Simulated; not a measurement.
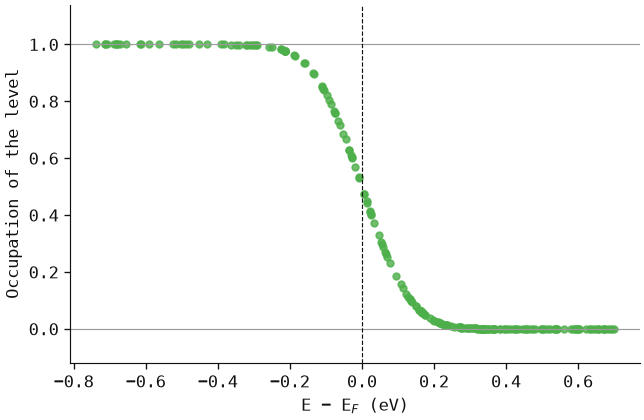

Occupations of the one-electron levels of the k mesh against their energy, from a run on BaP$_{2}$Rh$_{2}$, space group I4/mmm, 5 atoms in the cell, with the program.

**Which smearing scheme was used (Fermi-Dirac, Gaussian, Methfessel-Paxton or cold), and about what width?**

Gaussian smearing with a width of 0.15 eV. The occupations stay between 0 and 1 and die off fast, as an error function; the slope at the Fermi level is 1/(√π × width).

The run behind this (5 atoms in its input) took 24 s (wall time) on one thread of Arm Neoverse V2. The host was shared, and the program was a development build.
